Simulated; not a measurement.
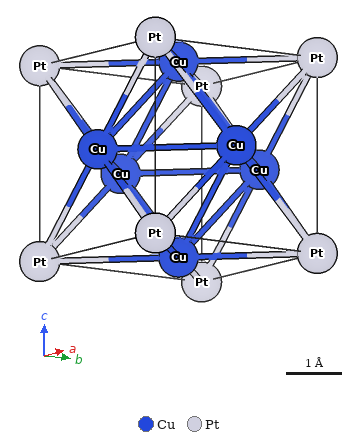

Phonons of a crystal of Cu₃Pt, space group Pm-3m (No. 221), at the zone centre. The picture is a ball-and-stick view of the cell of the calculation, seen from a free direction.

Method: DFT LDA, scalar-relativistic, plane waves, PAW.

Input
```yaml
crystal:
  lattice:
    - [3.6294987813, 0.0, 0.0]
    - [0.0, 3.6294987813, 0.0]
    - [0.0, 0.0, 3.6294987813]
  atoms:
    - { symbol: Cu, position: [0.0, 0.5, 0.5] }
    - { symbol: Cu, position: [0.5, 0.0, 0.5] }
    - { symbol: Cu, position: [0.5, 0.5, 0.0] }
    - { symbol: Pt, position: [0.0, 0.0, 0.0] }
basis:
  ecutwfc: 420
kpoints:
  mp_grid: { grid: [12, 12, 12] }
hamiltonian:
  xc: lda
scf:
  occupations: { method: fermi_dirac, width: 0.15 }
output:
  eigenvalues: true
phonons:
  method: dfpt
  eigenvectors: true
```

Run as
```bash
dft run input.yaml --threads 1 --pin off --max-ram 3072MiB --backend cpu --events-out ev --progress --plain --runs-dir out
```

The frequencies depend somewhat on the k-mesh and the smearing.

### Give the spectrum at this point.

The calculation's cell holds 4 atoms, so there are 9 optical modes, in 3 levels. The optical modes span 2T₁u + T₂u. No level is unstable.

```tsv
level	symmetry	frequency (cm⁻¹)	activity
1	T₁u	144	infrared-active
2	T₂u	192	silent
3	T₁u	248	infrared-active
```

The crystal is a metal, so free carriers screen the infrared response.

The displacement patterns (one member of each degenerate set):

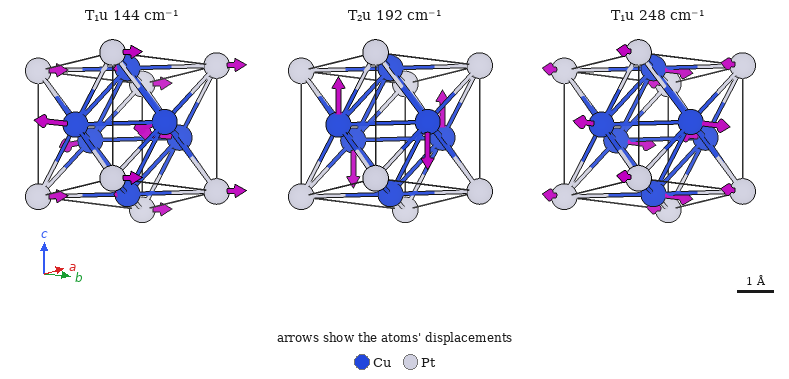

Cost: a run of the LDA phonon calculation behind this needed 6.3 min of wall time on one thread of Arm Neoverse V2, with a peak memory of 2.2 GiB. The host was shared, so the time is rough. The program was a development build.
